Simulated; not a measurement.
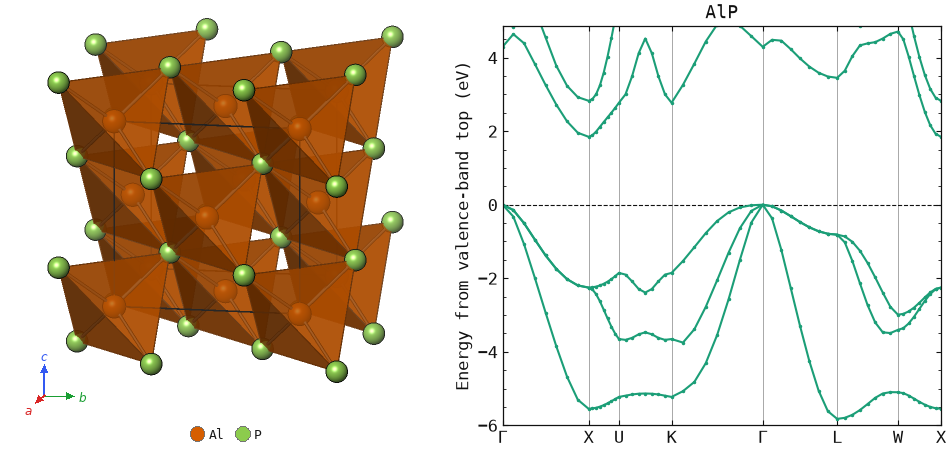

Band structure of AlP, space group F-43m, 2 atoms in the cell, a database entry, rescaled, beside the structure. Computed with an electronic-structure code: DFT with r2SCAN, PAW plane waves, no spin polarisation, 8×8×8 k mesh, 500 eV cutoff, Fermi-Dirac smearing of 0.1 eV. Energies are counted from the top of the valence band. The path runs straight from each named point to the next.

The bands leave a gap. The gap along this path is 1.85 eV and indirect, from the valence-band top at Γ to the conduction-band bottom at X; the smallest direct gap is 4.10 eV, at X. Three bands meet at the valence-band top at Γ: it is triply degenerate (spin aside). The direct gaps are 4.63 eV at K, 4.63 eV at U and 4.10 eV at X.

Time and hardware: the run behind this (2 atoms in its input) took 16 s (wall time) on one thread (processor not recorded). The program was a development build.
